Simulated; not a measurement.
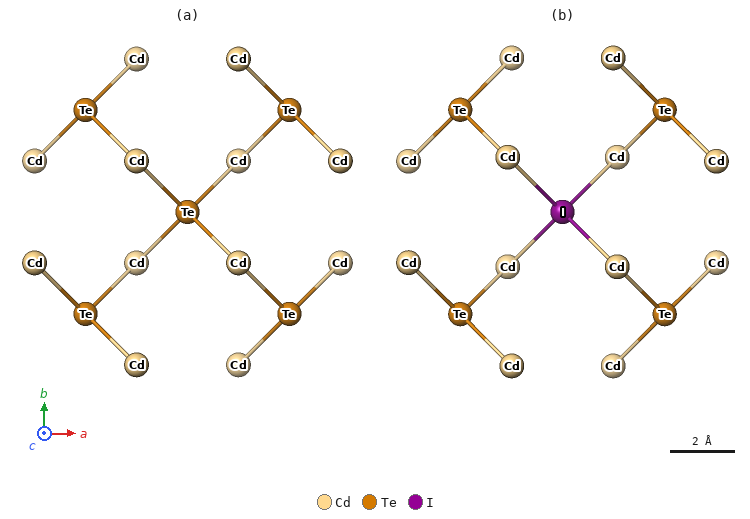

Left: perfect CdTe. Right: the same region with one point defect, after relaxing the atoms in a supercell of 54 sites. A ball-and-stick model of the atoms within 5.4 Å of one point, in a slice 3.4 Å thick across the line of sight, seen along the c axis.

Theory: DFT, PBE, plane-wave PAW, default files, scalar-relativistic. (plane-wave cutoff 420 eV; k-point mesh 2 × 2 × 2; occupations fermi dirac; smearing width 0.01 eV; no spin polarisation) A uniform background neutralises the charged cell. The axes drawn are those of the host's conventional cell.

Q: Which defect is it?

A: A tellurium atom is replaced by iodine.

The charge state of the cell is +1.

Q: What does the relaxation do around it?

A: In the host the Te atom has 4 Cd at 2.78 Å; the I atom ends with 4 Cd at 2.98 Å. Of the host's atoms, a cadmium atom moves furthest from its site, by 0.21 Å. Relaxing the atoms from the host's sites lowers the energy by 0.38 eV.

Limits of the set-up: the cell is charged, on a uniform background, and energies carry no finite-size correction.

Time and hardware: a run of the calculation behind this (54 atoms in its input) took 10 min of wall time on 4 threads of Intel Xeon at 2.5 GHz (Skylake/Cascade Lake), with a peak memory of 6.3 GiB. The machine was shared with other jobs. The program was a development build.
